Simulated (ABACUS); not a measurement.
## Energy of C along an even scaling of the cell

System: C (Fd-3m, 2 atoms in the cell).
Method: Kohn-Sham DFT of a periodic cell, PBEsol, PseudoDojo NC SR 0.4.1 PBEsol standard, no spin polarisation (ABACUS 3.10.1).

The 7 runs differ only in the geometry, by an even scaling of the cell at fixed fractional positions. The structure derives from an entry of the Crystallography Open Database.

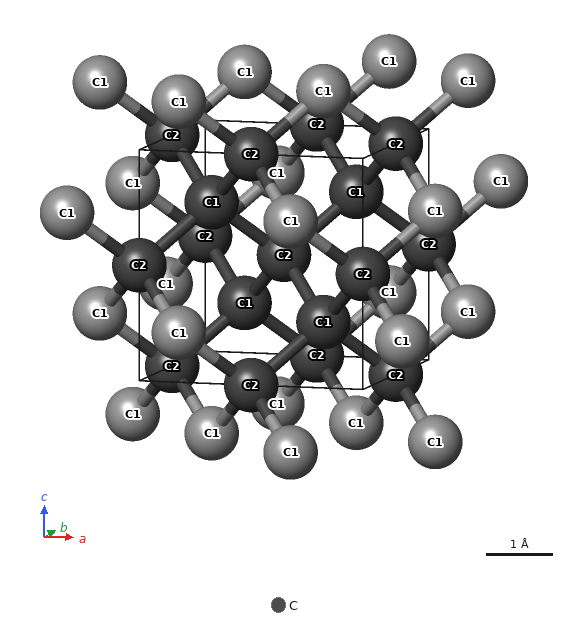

Figure 1. The structure of run 4 (ball-and-stick view of the cell 4 times as large as that of the calculation, set on its symmetry axes, seen slightly off an axis; neighbours outside the cell are drawn fainter; atoms are numbered from 1 in the order of the input). An atom can appear more than once, as a periodic image.

### The input of run 4
```
INPUT_PARAMETERS
suffix              C
calculation         scf
basis_type          pw
pseudo_dir          ./
symmetry            1
dft_functional      pbesol
ecutwfc             82
pseudo_rcut         7
nspin               1
nbands              8
ks_solver           dav
smearing_method     fd
smearing_sigma      0.00367493
scf_thr             1e-08
scf_nmax            100
mixing_type         broyden
mixing_beta         0.7
cal_force           1
cal_stress          1
kpar                4
```

### File STRU of run 4
```
ATOMIC_SPECIES
C 12.0110 C.upf

LATTICE_CONSTANT
1.8897261246

LATTICE_VECTORS
0.0000000000 1.7833700000 1.7833700000
1.7833700000 0.0000000000 1.7833700000
1.7833700000 1.7833700000 0.0000000000

ATOMIC_POSITIONS
Direct

C
0.0
2
0.7500000000 0.7500000000 0.7500000000 1 1 1
0.5000000000 0.5000000000 0.5000000000 1 1 1
```

### File KPT of run 4
```
K_POINTS
0
Gamma
13 13 13 0 0 0
```

Command:
```bash
OMP_NUM_THREADS=1 mpirun -np 4 abacus > log
```

Run 5 differs from it as follows:
```diff
-0.0000000000 1.7833700000 1.7833700000
-1.7833700000 0.0000000000 1.7833700000
-1.7833700000 1.7833700000 0.0000000000
+0.0000000000 1.7951807415 1.7951807415
+1.7951807415 0.0000000000 1.7951807415
+1.7951807415 1.7951807415 0.0000000000
```

### Results, with one run withheld

```csv
run,volume per atom (Å³),"free energy per atom, from the lowest run given (meV)",pressure (GPa),gap on the mesh (eV)
1,5.332,24.22,27.08,4.20
2,5.445,8.88,15.98,4.15
3,5.558,1.03,5.90,4.10
4,5.672,0.00,−3.28,4.05
5,5.785,?,?,?
6,5.899,15.99,−19.23,3.96
7,6.012,31.95,−26.15,3.92
```

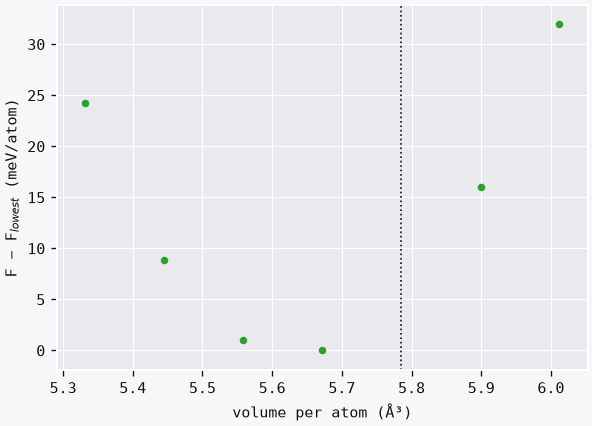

Figure 2. Free energy per atom of the runs given; the dotted line marks run 5.

What should run 5 give?

A cubic polynomial in V^(−2/3) (the Birch–Murnaghan form), fitted to the 6 runs given, misses them by at most 0.02 meV per atom. With x = V^(−2/3) − 0.31544 Å⁻², it reads F = −0.36629 − 152.85 x + 1.7855e+05 x² − 88613 x³ (meV per atom). At run 5 it gives 5.13 meV per atom, and the run itself gives 5.18. The slope of the fit gives a pressure −dF/dV of −11.41 GPa there, and the run prints −11.63 GPa. The two needn't agree exactly: the fit is approximate, and the printed stress carries an error of its own. The fit has its minimum at 5.633 Å³ per atom, where V d²F/dV² gives 450 GPa: the bulk modulus at this level, since symmetry fixes the shape and the positions. The gap on the mesh goes, without turning, from 4.20 eV in run 1 to 3.92 eV in run 7; run 5 has 4.01 eV. These are gaps of this functional on this mesh, which can miss the band edges; they aren't the measured gap.

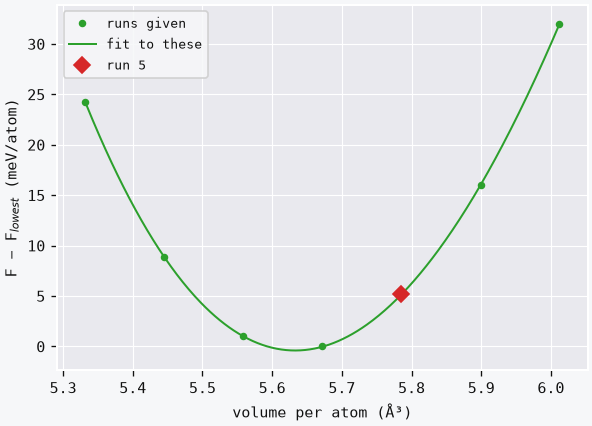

Figure 3. The fit and the withheld run.

### Some lines of the output (run 5)
```
[...]
                          Volume (Bohr^3) = 78.082
                             Volume (A^3) = 11.5706
 E_Fermi        1.0334271161         14.0604972462
 E_Fermi        1.1067915678         15.0586718200
 E_Fermi        1.1222369705         15.2688173057
 E_Fermi        1.1212583666         15.2555027161
 E_Fermi        1.1218186109         15.2631252310
 E_KS(sigma->0) -24.0158261266       -326.7520774989
 E_Fermi        1.1218566311         15.2636425216
 final etot is -326.7520775 eV
 EFERMI = 15.263642522 eV
 TOTAL-PRESSURE: -116.333468 KBAR
 !FINAL_ETOT_IS -326.7520774988557264 eV
```

Run times: 7 timed runs behind this (PBEsol equation of state; inputs of 2 atoms) took 1.5 to 2.2 s of wall time each (median 1.6 s), on 4 MPI ranks of Intel Xeon 6975P-C (Granite Rapids). The hosts were shared with other jobs.
